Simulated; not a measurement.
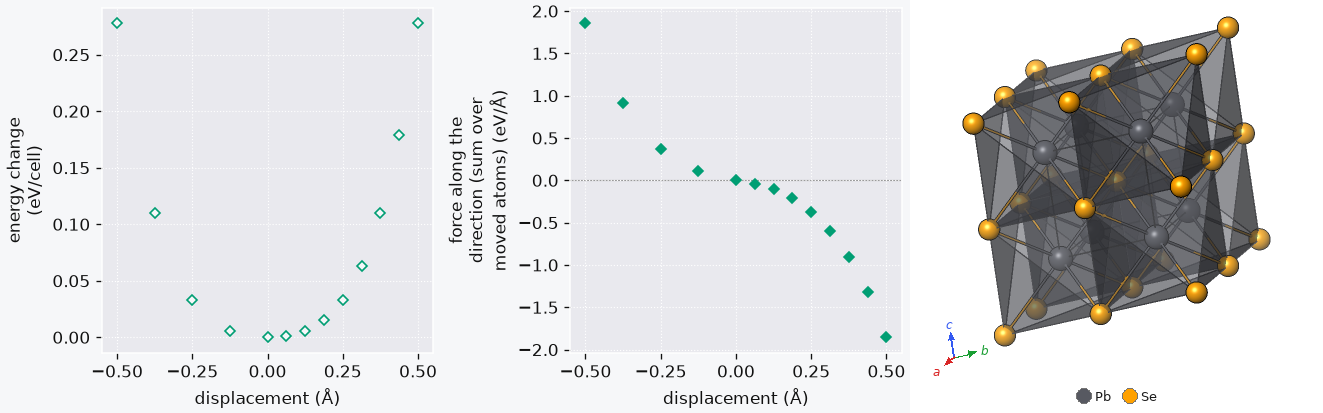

Plotted: energy change and force along the direction (sum over moved atoms) against displacement for PbSe, space group Fm-3m (No. 225). The cell is drawn beside the plot.

Structure:
```xyz
2
Lattice="0.0000 3.0621 3.0621 3.0621 0.0000 3.0621 3.0621 3.0621 0.0000" Properties=species:S:1:pos:R:3 pbc="T T T"
Pb    0.0000    0.0000    0.0000
Se    3.0621    3.0621    3.0621
```

How it was computed, with an electronic-structure code: all atoms of one element of a crystal moved along a line, all else fixed, by plane-wave density functional theory with PAW datasets, free energies less that of the undisturbed cell; scalar-relativistic. Level: PBE, no spin polarisation.

- wave cutoff: 420 eV
- k mesh: 10×10×10
- occupations: Gaussian
- smearing width: 0.03 eV
- k shift: (0, 0, 0) (mesh steps)
- start: as given
- moved element: Se
- direction: (0, 0, −1) (Cartesian unit vector)

The points at displacement −0.375, −0.125, 0.25 and 0.5 follow from computed ones by symmetry.

**Does the undistorted structure sit at the bottom of the curve?**

Yes: the energy rises on both sides of the starting structure, which is therefore a minimum along this path.

**What does the force along the direction (sum over moved atoms) do across the range?**

It falls from 1.85 eV/Å at displacement −0.5000 Å to −1.85 eV/Å at 0.5000 Å, and changes sign near 0.00 Å.

Caveats: reference crystal is not relaxed.

The computed values:

| displacement (Å) | energy change (eV/cell) | force along the direction (sum over moved atoms) (eV/Å) |
| --- | --- | --- |
| −0.5000 | 0.2777 | 1.85 |
| −0.3750 | 0.1099 | 0.91 |
| −0.2500 | 0.0333 | 0.37 |
| −0.1250 | 0.0057 | 0.11 |
| 0.0000 | 0.0000 | 0.00 |
| 0.0625 | 0.0012 | −0.04 |
| 0.1250 | 0.0057 | −0.11 |
| 0.1875 | 0.0154 | −0.21 |
| 0.2500 | 0.0333 | −0.37 |
| 0.3125 | 0.0632 | −0.60 |
| 0.3750 | 0.1099 | −0.91 |
| 0.4375 | 0.1791 | −1.32 |
| 0.5000 | 0.2777 | −1.85 |

Time and hardware: 9 of the runs behind this (PBE single point; inputs of 2 atoms) took 4.1 to 13 s of wall time each (median 12 s), on one thread of Arm Neoverse V1. Launch command: `dft run input.yaml --threads 1 --pin off --max-ram 2560MiB --backend cpu --events-out ev --progress --plain --runs-dir out`. The hosts were shared, so the times are rough. The program was a development build.
